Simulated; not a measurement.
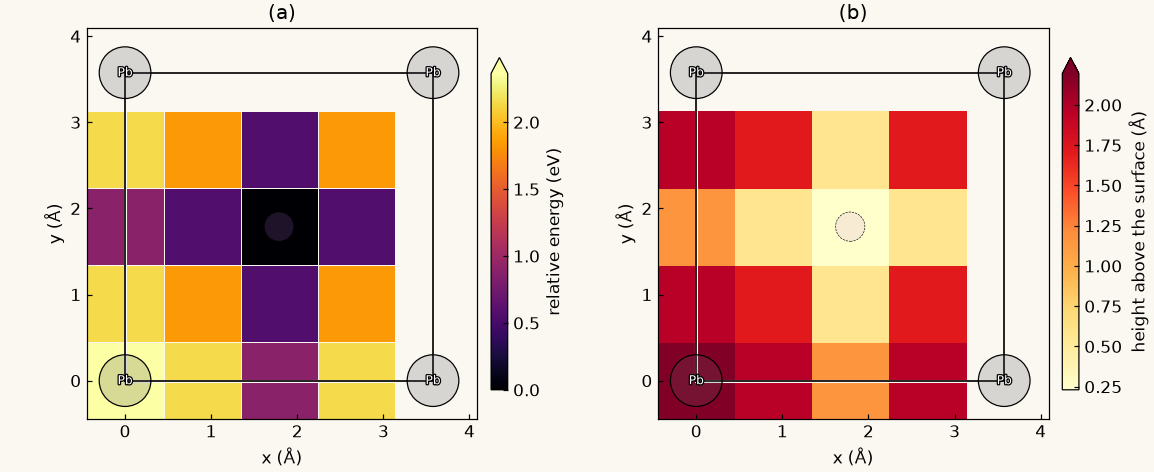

C on a LiPb(100) slab cut from the Pm-3m phase (6 atoms of substrate and one adsorbate in a 1 × 1 cell). One C atom a 1 × 1 cell is placed over a mesh of places on the rigid (1 0 0) surface, and only its height is relaxed. Places are given modulo a cell vector. The map is drawn in real space over the plane of the surface. Grid: 4 × 4 points. Energies are in eV, from the lowest grid point. The relaxed height changes by up to 1.1 Å between neighbouring points. With one adsorbate in each 1 × 1 cell, its nearest image is 3.6 Å away, so neighbouring adsorbates interact. Method: DFT PBE, scalar-relativistic, plane waves, PAW.

Panel (a) is the energy; panel (b) is the computed height above the surface, in Å.

The picture shows one coloured cell a grid point, labelled circles for the atoms of the top layer and small ones for the second layer, the outline of one cell of the plane, one colour for all values above the top of the scale.

How does the height above the surface vary over the map, and what is it at the lowest grid point?

It runs from 0.23 Å at a fourfold hollow over a second-layer Li atom, (2/4, 2/4) of the cell vectors to 2.20 Å at the top site over a surface Pb atom, (0/4, 0/4) of the cell vectors. At the lowest grid point, a fourfold hollow over a second-layer Li atom, (2/4, 2/4) of the cell vectors, it is 0.23 Å.

```csv
"place along a₂ ↓, place along a₁ →",0/4,1/4,2/4,3/4
3/4,1.96,1.71,0.57,1.71
2/4,1.16,0.57,0.23,0.57
1/4,1.96,1.71,0.57,1.71
0/4,2.20,1.96,1.16,1.96
```
